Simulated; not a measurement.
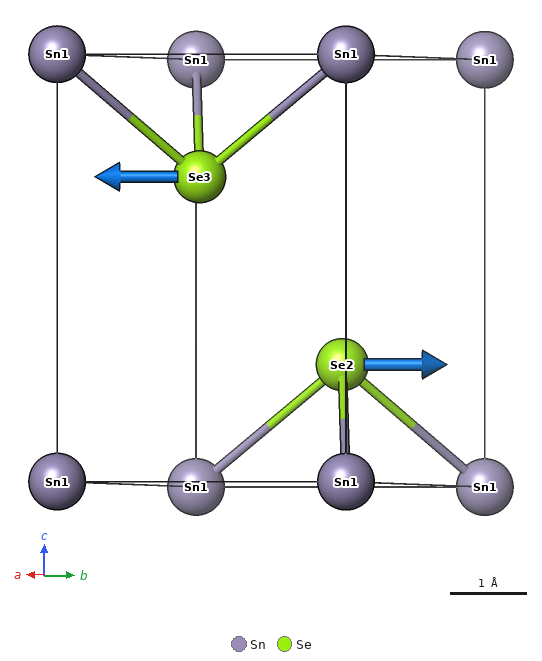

One vibrational mode of crystalline SnSe2 relaxed at 3 GPa at the zone centre. Displacements are drawn as blue arrows; their common scale and sign are arbitrary. A ball-and-stick model of the cell of the calculation, seen from a free direction.

Level of theory: DFT PBE+D3(BJ), scalar-relativistic, plane waves, PAW.

Input
```yaml
crystal:
  lattice:
    - [3.8097872055, 0.0, 0.0]
    - [-1.9048936027, 3.2993725029, 0.0]
    - [0.0, 0.0, 5.6370218781]
  atoms:
    - { symbol: Sn, position: [0.0, 0.0, 0.0] }
    - { symbol: Se, position: [0.3333333333, 0.6666666667, 0.2824515702] }
    - { symbol: Se, position: [0.6666666667, 0.3333333333, 0.7175484298] }
basis:
  ecutwfc: 420
kpoints:
  mp_grid: { grid: [12, 12, 8] }
hamiltonian:
  xc: pbe
  dispersion: d3bj
scf:
  occupations: { method: fermi_dirac, width: 0.15 }
output:
  eigenvalues: true
phonons:
  method: dfpt
  eigenvectors: true
```

Run as
```bash
dft run input.yaml --threads 1 --pin off --max-ram 3072MiB --backend cpu --events-out ev --progress --plain --runs-dir out
```

The frequencies depend somewhat on the k-mesh and the smearing.

Q: Give the symmetry, activity and frequency of this mode.

A: This is the E_g mode (doubly degenerate; one member of the set is drawn) at 139 cm⁻¹, the lowest optical level, Raman-active by symmetry. The Sn atoms stay at rest; atoms of one kind move against one another, with no net shift of their sublattice.

Run time: the PBE+D3(BJ) phonon run behind this took 4.6 min of wall time on one thread of Intel Xeon Platinum 8375C (Ice Lake), with a peak memory of 2 GiB. The host was shared, so the time is rough. The program was a development build.
